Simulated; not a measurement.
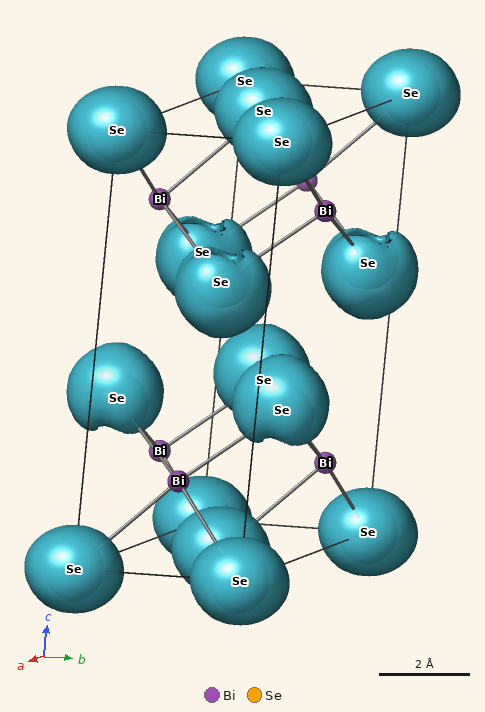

Bi2Se3. Isosurface of the electron localisation function at 0.75 (cyan), seen slightly off an axis. Only the valence region is drawn (cores and ρ < 0.01 e/Å³ removed). Sticks mark near contacts.

Space group C2/m; changed on purpose from its base cell (strain -0.0300 x Voigt [1, 0, 0, 0, 0, 0], atoms carried along).

These are results of DFT PBEsol, scalar-relativistic, plane waves, PAW, not measurements.

Question: What do the ELF domains correspond to?

Answer: The surface consists of six regions wrapped around Se (the valence shell of each), counted in one cell of 10 atoms. Any copies at cell faces, edges or corners count once.

Values along some short contacts:
Bi–Se (2.81 Å): the ELF is about 0.45 at the midpoint and 0.35 at its lowest between the atoms. Bi–Se (2.85 Å): the ELF is about 0.45 at the midpoint and 0.35 at its lowest between the atoms.

Time and hardware: the PBEsol single point behind this (5 atoms in its input) took 77 s (wall time) on one thread of AMD EPYC 9R45 (Zen 5), with a peak memory of 1.9 GiB. The host was shared with other jobs. The program was a development build.
